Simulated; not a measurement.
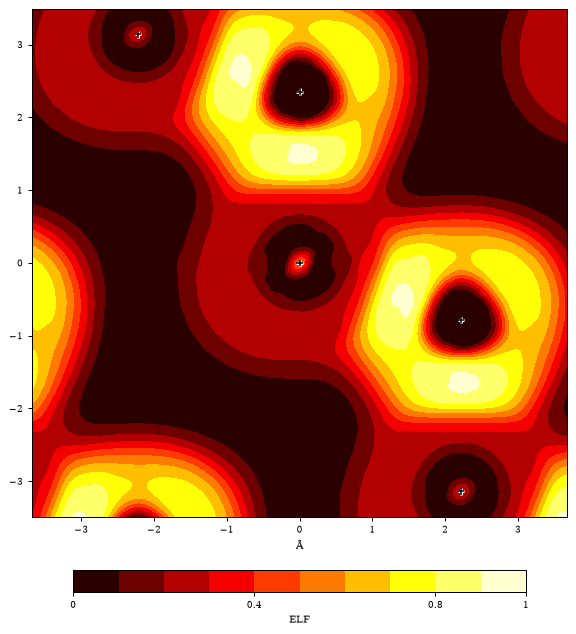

The ELF on a plane through atoms (crosses mark nuclei in the plane).

Theory: DFT PBEsol, scalar-relativistic, plane waves, PAW.

Candidates:
A. FePt₃, a = 3.86 Å, b = 3.86 Å, c = 3.86 Å, α = 90.00°, β = 90.00°, γ = 90.00°. Space group Pm-3m; spin-polarised.
B. GaP, a = 3.85 Å, b = 3.85 Å, c = 6.66 Å, α = 73.22°, β = 73.22°, γ = 60.00°. Space group F-43m.

**Which candidate gave the map?**

Candidate B: GaP on the (11̄0) plane of the calculation cell, which holds Ga and P. Ga–P (2.35 Å): the ELF peaks at about 0.90 in the valence shell of P, 0.9 Å from its nucleus, and is about 0.75 at the midpoint.

Run times: of two timed runs behind this, the shorter took 8.9 s of wall time and the longer 67 s, on one thread of Arm Neoverse V1 or Intel Xeon 6975P-C (Granite Rapids). Shared hosts; development build.
